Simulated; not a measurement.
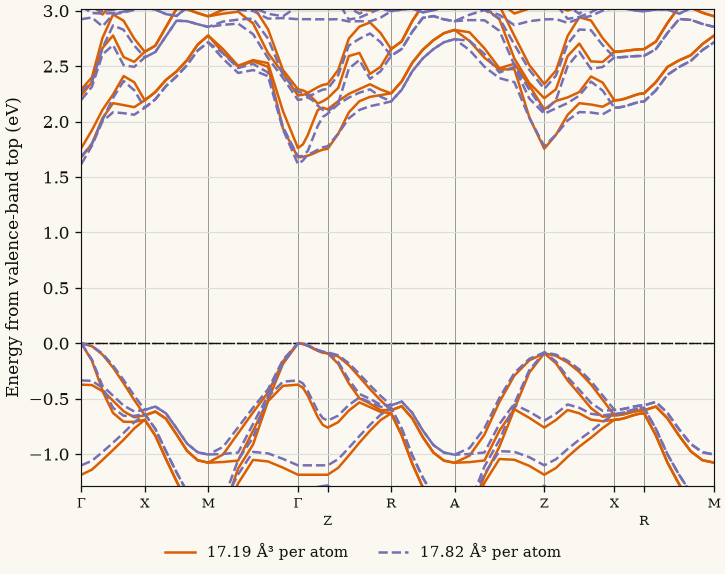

Band structures of LaCuSO, space group P4/nmm, 8 atoms in the cell, in two conditions, on a common k axis. Each is counted from its own valence-band top. Method: DFT with PBE, PAW plane waves, no spin polarisation.

What does the change do to the gap?

Answer. At 17.19 Å³ per atom the gap along the path is 1.68 eV, direct; at 17.82 Å³ per atom the gap along the path is 1.62 eV, direct. The change is −0.06 eV from the first to the second.

Timing: of two timed runs behind this (inputs of 8 atoms), the shorter took 48 s of wall time and the longer 49 s, on one thread (processor not recorded). The program was a development build.
